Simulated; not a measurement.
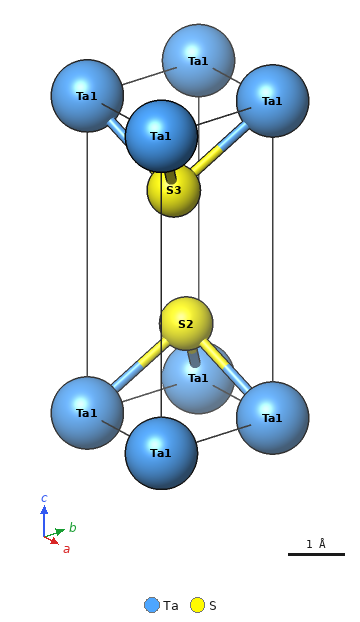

**Figure 1.** The input geometry (ball-and-stick view of the cell of the calculation, seen slightly off an axis; atoms are numbered from 1 in the order of the input). An atom can appear more than once, as a periodic image. Near neighbours in the periodic cell (some may lie outside the picture): Ta has 6 S at 2.43 Å; S has 3 Ta at 2.43 Å.

# Band-structure calculation of TaS2 (part 1 of 2)

- system: TaS2 (P-3m1, 3 atoms in the cell)
- method: DFT, PBEsol, PAW with the program's default frozen-core files, scalar-relativistic, no spin polarisation

The structure derives from an entry of the Crystallography Open Database. It belongs to a series of runs on one base structure; here: PAW files in place of LAPW. Figures and captions count atoms from 1; the log counts them from 0 in places.

**Output**
```
Ta: output.efg is read without spin–orbit coupling, which moves field gradients at and beside such atoms by some per cent and up to a factor of two; PAW files take it under magnetization.noncollinear and magnetization.spin_orbit
Engine: dft, x86_64-unknown-linux-gnu
Pseudopotentials: kind: paw
Pseudopotential: Ta, paw, valence charge 13, recommended cutoff 420 eV (normal), Ta.paw
Pseudopotential: S, paw, valence charge 6, recommended cutoff 420 eV (normal), S.paw
Functional definition: PBEsol
  exchange = pbesol_x
  correlation = pbesol_c
Crystal: 3 atoms, lattice volume = 56.953 Å³
Basis set: ecut = 420 eV, 1135 PW (Γ), exchange–correlation on 48×48×80 points (8 copies of the dense FFT grid, shifted against one another)
Bands: 17, of which v1, the nominal top of the filled ones, is band 13 counted from 1 (12 counted from 0)
Symmetry: 12 space group operations
Space group: P-3m1 (ITA 164), of the structure as read, at distance tolerance 3.8e-5 Å
k-points: 35 of 256
Non-local potential: Ta, projectors of the file, l = 0: 3, l = 1: 2, l = 2: 2, l = 3: 1
Non-local potential: S, projectors of the file, l = 0: 2, l = 1: 2, l = 2: 2
PAW form: soft (Blöchl's): semilocal exchange-correlation on the pseudo side does not see the compensation charge
PAW frozen core: Ta, regenerated for the run's functional, and the local potential with it (the file was generated under x = pbe(κ = 0.804, μ = 0.2195149727645171), c = pbe(β = 0.06672455060314922))
PAW frozen core: S, regenerated for the run's functional, and the local potential with it (the file was generated under x = pbe(κ = 0.804, μ = 0.2195149727645171), c = pbe(β = 0.06672455060314922))
PAW one-centre angular grid: Ta, 590 points (default); XC on 64 Gauss nodes
PAW one-centre angular grid: S, 110 points (default); XC on 64 Gauss nodes
Initial density: superposition of atomic densities (neutral atoms: chi_scale 0, normalization atom), corrected by the library's trained network
Initial wavefunctions: pseudopotential atomic-orbital guess
Functional: x = pbesol(κ = 0.804, μ = 0.12345679012345678), c = pbesol(β = 0.046)
SCF iter   1: F=—  HF=-11579.503302 eV  |F-HF|=—  |Δ(HF+E_count)|=         —  Δρ=6.81e-3  dr2=4.86e-2  ethr=1.77e-3  ⟨swp⟩=6.1  Hψ=3484  notcnv=0
preconditioner: auto → LDOS  [metal: Δε(μ)=0.003 eV  Ē_g=8.914 eV  σ=0.020 eV  W_gap=0.04  n_scr=10 (ndim 8)  ℏωp=20.3 eV  f_vac=0.012  D(μ)=4.45/eV (n_scr^D=42)  β→1.0]
SCF iter   2: F=—  HF=-11579.495076 eV  |F-HF|=—  |Δ(HF+E_count)|=   8.23e-3  Δρ=3.47e-3  dr2=1.21e-2  ethr=1.94e-4  ⟨swp⟩=2.9  Hψ=1283  notcnv=0  defer=5
preconditioner: auto → Kerker (q_TF=auto, 2.378 Å⁻¹)  [metal: Δε(μ)=0.023 eV  Ē_g=8.948 eV  σ=0.020 eV  W_gap=0.27  n_scr=10 (ndim 8)  ℏωp=20.3 eV  f_vac=0.009  D(μ)=4.28/eV (n_scr^D=36)  β→0.5]
SCF iter   3: F=—  HF=-11579.493331 eV  |F-HF|=—  |Δ(HF+E_count)|=   1.74e-3  Δρ=1.25e-3  dr2=6.61e-4  ethr=4.82e-5  ⟨swp⟩=2.7  Hψ=897  notcnv=0  defer=5
SCF iter   4: F=—  HF=-11579.493205 eV  |F-HF|=—  |Δ(HF+E_count)|=   1.26e-4  Δρ=2.59e-4  dr2=5.42e-5  ethr=2.64e-6  ⟨swp⟩=2.0  Hψ=878  notcnv=0  defer=5
SCF iter   5: F=—  HF=-11579.493239 eV  |F-HF|=—  |Δ(HF+E_count)|=   3.35e-5  Δρ=4.26e-5  dr2=1.20e-6  ethr=2.17e-7  ⟨swp⟩=2.2  Hψ=787  notcnv=0  defer=5
SCF iter   6: F=—  HF=-11579.493239 eV  |F-HF|=—  |Δ(HF+E_count)|=   1.78e-7  Δρ=1.08e-5  dr2=2.08e-7  ethr=4.00e-10  ⟨swp⟩=11.0  Hψ=4529  notcnv=0
SCF iter   7: F=-11579.493239 eV  HF=-11579.493239 eV  |F-HF|=1.46e-9  |Δ(HF+E_count)|=   1.66e-9  Δρ=3.08e-6  dr2=8.27e-9  ethr=4.00e-10  ⟨swp⟩=9.3  Hψ=3501  notcnv=0
SCF 1 converged in 7 iterations: F = -11579.493239 eV  dr2 = 8.27e-9
  greatest PAW one-centre occupation: 1.000 electrons in one spin orbital (limit 2), on the Ta atom at site 0 (counted from 0), in its partial waves of l = 0
NSCF: frozen V_eff on 113 k-points
SCF converged after 7 iterations
Free energy (F): -11579.493239 eV
Harris-Foulkes:  -11579.493239 eV  (|F-HF|=1.46e-9)
Internal energy: -11579.487803 eV  (E = F + TS)
E sigma→0 (E₀):  -11579.490521 eV
Entropy (-TS):   -0.005436 eV (-1.812 meV/atom)
Fermi energy:    10.598505 eV
--- Per-component energies (eV) ---
  E_band       = -187.842733
  E_kinetic    = 582.883466
  E_local      = -1419.149890  (includes V_loc(G=0)·N_el)
  E_nonlocal   = 74.643796
  E_hartree    = 539.929421
  E_xc         = -410.711199
  E_vxc        = -380.458936  (∫ρ·V_xc dr)
  E_paw        = -9441.211489  (= ΣΔE_a)
  E_vpaw       = -125.618117  (= ΣTr[D̂ρ^β])
  E_aug_tail   = 0.000129  (compensation charges beyond the density's cutoff)
  E_ewald      = -1506.209582
  E_core_change = 0.337545  (= ΣΔE_core)
  E_smearing   = -0.005436  (= −TS)
  E_closure    = 0.000000  (closes the sum)
  Σ components = -11579.493239   (vs F -11579.493239, Δ=0.00e0)
--- Forces (eV/Å), atoms counted from 1 ---
  atom   1  Ta    -0.00000000     0.00000000     0.00000000
  atom   2  S      0.00000000     0.00000000     0.97606907
  atom   3  S     -0.00000000    -0.00000000    -0.97606907
  max |Σ_I F_I| component: 1.16e-18 eV/Å
--- Stress (GPa, compression-positive) ---
        2.654971       0.000000      -0.000000
        0.000000       2.654971      -0.000000
       -0.000000      -0.000000       7.728747
  P = ⅓ Tr σ = 4.3462 GPa (43.462 kbar)
--- PAW observables at the nuclei: V_zz in 10²¹ V/m², potentials from the cell's mean, atoms counted from 1 ---
  atom   1  Ta V_zz =   -17.288601   η = 0.0000   by run symmetry: allowed
            electrostatic potential = -14488.516118 V   contact ρ = 8144168.146801 e/Å³
  atom   2  S  V_zz =    -1.516571   η = 0.0000   by run symmetry: allowed
            electrostatic potential = -1637.645355 V   contact ρ = 19702.055621 e/Å³
  atom   3  S  V_zz =    -1.516571   η = 0.0000   by run symmetry: allowed
            electrostatic potential = -1637.645355 V   contact ρ = 19702.055621 e/Å³
--- Band table (eV; the first three rows and the last of 35) ---
  k-point 0: bands = ["-58.0688", "-24.5853", "-24.5470", "-24.5470", "-4.5633", "-2.4580", "3.5642", "6.3169", "6.3169", "9.2645", "9.8151", "9.8151", "10.5874", "10.5874", "10.8238", "14.6738", "14.6738"]
  k-point 1: bands = ["-58.0688", "-24.5853", "-24.5470", "-24.5470", "-4.4450", "-2.6992", "4.0866", "6.3311", "6.3311", "8.0874", "9.7442", "9.7442", "10.5726", "10.5726", "11.4857", "14.8795", "14.8795"]
  k-point 2: bands = ["-58.0688", "-24.5855", "-24.5470", "-24.5470", "-4.2936", "-2.9634", "4.8367", "6.3455", "6.3455", "6.9897", "9.6761", "9.6761", "10.5574", "10.5574", "11.8129", "15.1001", "15.1001"]
  k-point 34: bands = ["-58.0540", "-24.7973", "-24.7144", "-24.5181", "-2.5401", "-2.2260", "4.3996", "5.0343", "5.7336", "6.5898", "6.9186", "7.4662", "11.1263", "12.4024", "12.4451", "14.9095", "16.3466"]
--- Löwdin populations: 3 sites ---
  site symbol       q [e]
     0     Ta     12.4691
     1      S      6.1657
     2      S      6.1657
  spilling = 0.007975 (of n_electrons = 25.000000)
--- Bader charges: 3 sites ---
  site symbol  charge [e]  shift [e]
     0     Ta      1.8069     0.0055
     1      S     -0.9035     0.0028
     2      S     -0.9034     0.0028
  estimated error of the sums over rays = 4.3e-4 e
```

**File bader_charges.tsv**
```
# site	symbol	x_ang	y_ang	z_ang	partial_charge_e	electrons	volume_ang3	relative_density_drop	shared_charge_e	partial_wave_shift_e
# quadrature_error_electrons = 4.3e-4
0	Ta	0.0000	0.0000	0.0000	1.80689	71.19311	12.20	-	1.80689	0.00554
1	S	0.0000	1.9341	1.4650	-0.90345	16.90345	22.38	-	-0.90345	0.00277
2	S	1.6750	0.9671	4.3950	-0.90343	16.90343	22.38	-	-0.90343	0.00277
```

**File dos.tsv**
```
# E-E_F[eV]	g_bin_mean(E)[states/eV]	N(E)
# format = dft-dos/2
# fermi_ev = 10.598505
# fermi_mp_grid = 8 8 4
# fermi_mp_shift = 0 0 0
# tetrahedron_fermi_ev = 10.592341
# g_bin_mean(E): the states in a bin one row spacing wide, centred on E, divided by that spacing. States that the method places at a single energy (under output.dos.method: tetrahedron, those of a tetrahedron whose four corners have one energy) are counted whole in the row whose bin holds that energy (on the edge of two bins, in the lower row). The sum of g_bin_mean over a run of rows, times the row spacing, is the number of states from half a spacing under the first of them to half a spacing over the last (a plain sum, not the trapezoid rule).
-14.000000	7.384681e-1	8.547884e0
-13.800000	8.905287e-1	8.708693e0
-13.600000	1.970551e0	8.938452e0
-13.400000	3.489133e0	9.567019e0
-13.200000	4.777461e0	1.030092e1
-13.000000	3.061237e0	1.116289e1
-12.800000	2.627648e0	1.185140e1
-12.600000	5.873577e-2	1.200000e1
-12.400000	0.000000e0	1.200000e1
-12.200000	0.000000e0	1.200000e1
-12.000000	0.000000e0	1.200000e1
-11.800000	0.000000e0	1.200000e1
-11.600000	0.000000e0	1.200000e1
-11.400000	0.000000e0	1.200000e1
-11.200000	0.000000e0	1.200000e1
-11.000000	0.000000e0	1.200000e1
-10.800000	0.000000e0	1.200000e1
-10.600000	0.000000e0	1.200000e1
-10.400000	0.000000e0	1.200000e1
-10.200000	0.000000e0	1.200000e1
-10.000000	0.000000e0	1.200000e1
-9.800000	0.000000e0	1.200000e1
-9.600000	0.000000e0	1.200000e1
-9.400000	0.000000e0	1.200000e1
-9.200000	0.000000e0	1.200000e1
-9.000000	0.000000e0	1.200000e1
-8.800000	0.000000e0	1.200000e1
-8.600000	0.000000e0	1.200000e1
-8.400000	0.000000e0	1.200000e1
-8.200000	0.000000e0	1.200000e1
-8.000000	0.000000e0	1.200000e1
-7.800000	0.000000e0	1.200000e1
-7.600000	0.000000e0	1.200000e1
-7.400000	0.000000e0	1.200000e1
-7.200000	9.506403e-4	1.200000e1
-7.000000	2.568425e-1	1.201184e1
-6.800000	8.612270e-1	1.212223e1
-6.600000	1.187330e0	1.233820e1
-6.400000	1.444823e0	1.259766e1
-6.200000	2.326378e0	1.297443e1
-6.000000	2.014663e0	1.340681e1
-5.800000	1.589413e0	1.380028e1
-5.600000	1.928835e0	1.404347e1
-5.400000	3.169762e0	1.466635e1
-5.200000	2.759853e0	1.525819e1
-5.000000	1.626646e0	1.567480e1
-4.800000	1.563505e0	1.599097e1
-4.600000	1.995766e0	1.632150e1
-4.400000	3.899770e0	1.685179e1
-4.200000	4.671127e0	1.768994e1
-4.000000	5.626055e0	1.899983e1
-3.800000	1.760507e0	1.956832e1
-3.600000	1.414264e0	1.988608e1
-3.400000	1.495028e0	2.015444e1
-3.200000	2.488461e0	2.052372e1
-3.000000	2.694832e0	2.109819e1
-2.800000	2.380680e0	2.159651e1
-2.600000	2.398045e0	2.206765e1
-2.400000	2.698741e0	2.257395e1
-2.200000	2.223949e0	2.310379e1
-2.000000	1.191767e0	2.342746e1
-1.800000	8.812447e-1	2.362590e1
-1.600000	6.837032e-1	2.378780e1
-1.400000	4.294439e-1	2.389494e1
-1.200000	2.507768e-1	2.395978e1
-1.000000	3.037591e-1	2.400866e1
-0.800000	5.451388e-1	2.409007e1
-0.600000	8.269847e-1	2.422892e1
-0.400000	1.078419e0	2.441939e1
-0.200000	1.365204e0	2.466185e1
0.000000	2.501106e0	2.501845e1
0.200000	1.601172e0	2.550011e1
0.400000	8.468172e-1	2.571815e1
0.600000	9.150636e-1	2.588290e1
0.800000	1.328715e0	2.609251e1
1.000000	9.445232e-1	2.633031e1
1.200000	1.391375e0	2.656377e1
1.400000	1.594033e0	2.686825e1
1.600000	1.698404e0	2.719758e1
1.800000	1.964522e0	2.755352e1
2.000000	2.307157e0	2.799161e1
2.200000	2.258547e0	2.846260e1
2.400000	1.785771e0	2.886130e1
2.600000	3.350143e0	2.928825e1
2.800000	1.402077e0	2.989835e1
3.000000	7.668030e-2	3.000000e1
3.200000	0.000000e0	3.000000e1
3.400000	7.378972e-5	3.000000e1
3.600000	1.506509e0	3.002620e1
3.800000	3.292401e0	3.069965e1
4.000000	3.175476e0	3.123486e1
4.200000	2.976191e0	3.192647e1
4.400000	1.499965e0	3.237730e1
4.600000	1.024404e0	3.258427e1
4.800000	1.593321e0	3.283803e1
5.000000	1.845661e0	3.319962e1
5.200000	1.749605e0	3.356119e1
5.400000	1.082443e0	3.387035e1
5.600000	2.436394e-1	3.398686e1
5.800000	1.030889e-2	3.400000e1
6.000000	0.000000e0	3.400000e1
6.200000	0.000000e0	3.400000e1
6.400000	0.000000e0	3.400000e1
6.600000	0.000000e0	3.400000e1
6.800000	0.000000e0	3.400000e1
7.000000	0.000000e0	3.400000e1
7.200000	0.000000e0	3.400000e1
7.400000	0.000000e0	3.400000e1
7.600000	0.000000e0	3.400000e1
7.800000	0.000000e0	3.400000e1
8.000000	0.000000e0	3.400000e1
```

**File populations.tsv**
```
# site	symbol	l	j	q
# orbitals = lowdin
# n_electrons = 25.000000
# spilling = 0.007975
0	Ta	0_5S	-	1.970032
0	Ta	0_6S	-	0.604680
0	Ta	1_5P	-	5.995578
0	Ta	2_5D	-	3.898849
1	S	0_3S	-	1.744343
1	S	1_3P	-	4.421395
2	S	0_3S	-	1.744343
2	S	1_3P	-	4.421395
```

The run behind this (3 atoms in its input) took 24 s on one thread of Intel Xeon 6975P-C (Granite Rapids), with a peak memory of 0.47 GiB. The command was `dft run input.yaml --threads 1 --pin off --max-ram 4096MiB --backend cpu --events-out ev --progress --plain --runs-dir out`. The host was shared, so the time is rough. The program was a development build.
